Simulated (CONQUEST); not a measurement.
# ZrSe₂: 7 runs along one coordinate

System: ZrSe₂ (6 atoms in the cell).
Method: Kohn-Sham DFT of a periodic cell, PBEsol, PseudoDojo NC PBEsol, no spin polarisation (CONQUEST 1.3).

The 7 runs differ only in the geometry, by an even scaling of the cell at fixed fractional positions. The structure derives from an entry of the Crystallography Open Database.

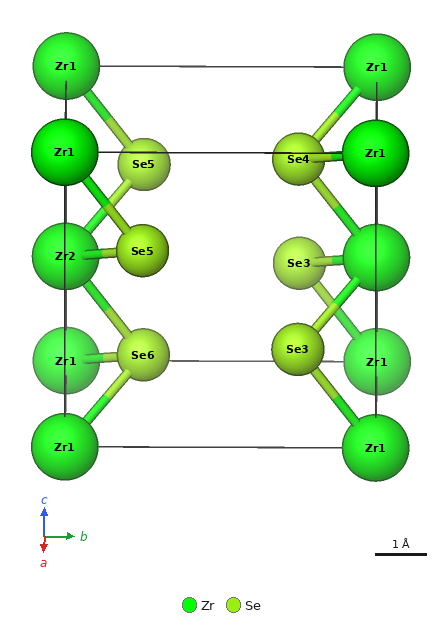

Figure 1. The structure of run 4 (ball-and-stick view of the cell of the calculation, seen at an oblique angle; atoms are numbered from 1 in the order of the input). An atom can appear more than once, as a periodic image.

## Input of run 4
```
IO.Title ZrSe2
IO.Coordinates coords.dat
IO.FractionalAtomicCoords T
IO.Iprint 2
IO.Iprint_init 1
General.NumberOfSpecies 2
General.PseudopotentialType hamann
AtomMove.TypeOfRun static
AtomMove.FullStress T
Grid.PointsAlongX 36
Grid.PointsAlongY 60
Grid.PointsAlongZ 64
DM.SolutionMethod diagon
Diag.MPMesh T
Diag.GammaCentred T
Diag.MPMeshX 7
Diag.MPMeshY 5
Diag.MPMeshZ 4
Diag.kT 0.00183747
minE.SCTolerance 1e-6
SC.MaxIters 100
IO.AtomChargeOutput T
%block ChemicalSpeciesLabel
1 91.220 Zr
2 78.960 Se
%endblock
```

Command:
```bash
OMP_NUM_THREADS=1 Conquest
```

Lattice vectors (Å) and fractional positions of run 4:
```
   3.798000    0.000000    0.000000
   0.000000    6.192000    0.000000
   0.000000    0.000000    6.578329
Zr  0.000000  0.000000  0.000000
Zr  0.500000  0.000000  0.500000
Se  0.000000  0.750000  0.333333
Se  0.500000  0.750000  0.833333
Se  0.000000  0.250000  0.666667
Se  0.500000  0.250000  0.166667
```

Run 5 has the same physical settings and fractional positions; its lattice vectors (Å) are:
```
   3.823153    0.000000    0.000000
   0.000000    6.233008    0.000000
   0.000000    0.000000    6.621895
```

## Results, with one run withheld

```tsv
run	volume per atom (Å³)	free energy per atom, from the lowest run given (meV)	pressure (GPa)	gap on the mesh (eV)
1	24.237	17.16	4.68	0.18
2	24.753	5.35	2.59	0.21
3	25.268	0.00	0.74	0.23
4	25.784	0.56	−0.96	0.26
5	26.300	?	?	?
6	26.815	15.61	−3.68	0.30
7	27.331	29.31	−4.82	0.32
```

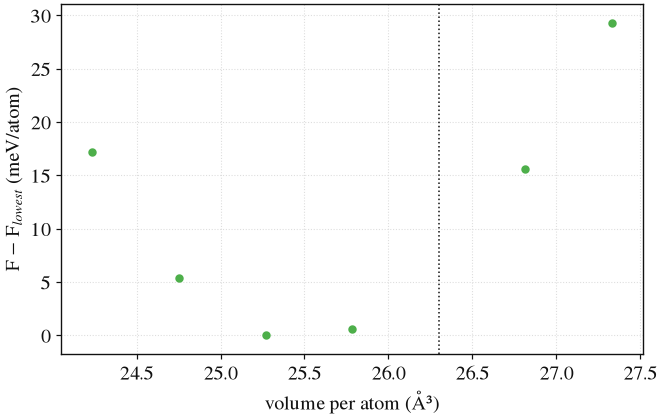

Figure 2. Free energy per atom of the runs given; the dotted line marks run 5.

What should run 5 give?

A cubic polynomial in V^(−2/3) (the Birch–Murnaghan form), fitted to the 6 runs given, misses them by at most 0.09 meV per atom. With x = V^(−2/3) − 0.11495 Å⁻², it reads F = −0.1102 − 1163.2 x + 1.0991e+06 x² + 7.3902e+06 x³ (meV per atom). At run 5 it gives 5.89 meV per atom, and the run itself gives 5.92. The slope of the fit gives a pressure −dF/dV of −2.39 GPa there, and the run prints −2.34 GPa. The two needn't agree exactly: the fit is approximate, and the printed stress is taken on a finite basis. The fit has its minimum at 25.484 Å³ per atom, where V d²F/dV² gives 82.8 GPa. Cell shape and fractional positions are held, so this is the stiffness under even scaling; the relaxed bulk modulus wasn't computed and can be far lower in a crystal of layers, chains or molecules like this one. The gap on the mesh goes, without turning, from 0.18 eV in run 1 to 0.32 eV in run 7; run 5 has 0.28 eV. These are gaps of this functional on this mesh, which can miss the band edges; they aren't the measured gap.

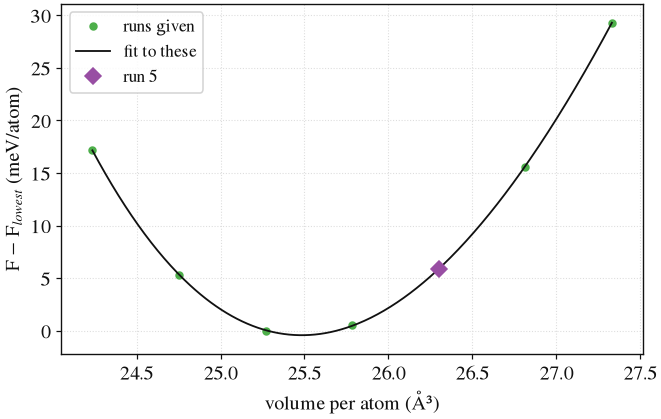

Figure 3. The fit and the withheld run.

## Some lines of the output (run 5)
```
[...]
          DFT Total Energy                 :      -585.815999107030848 Ha
          Free Energy (E-TS)               :      -585.849242822013252 Ha
          DFT Total Energy                 :      -585.846980196930645 Ha
          Free Energy (E-TS)               :      -585.848799609388720 Ha
          DFT Total Energy                 :      -585.848695593380285 Ha
          Free Energy (E-TS)               :      -585.848788374209335 Ha
          DFT Total Energy                 :      -585.848724146452014 Ha
          Free Energy (E-TS)               :      -585.848787512965941 Ha
          DFT Total Energy                 :      -585.848725084622629 Ha
          Free Energy (E-TS)               :      -585.848787161941800 Ha
          DFT Total Energy                 :      -585.848724611035095 Ha
      | Free Energy as E-TS      =      -585.848787161941800 Ha
      |* DFT total energy        =      -585.848724611035095 Ha
    force: Average pressure:     -2.34029051 GPa
```

Notes: With a small basis of atomic orbitals these values can differ much from converged plane-wave results.

Run times: 7 timed runs behind this (PBEsol equation of state) needed 2.7 to 3.2 min of wall time each (median 2.9 min), on one thread of AMD EPYC 7R43 (Zen 3). The hosts were shared with other jobs.
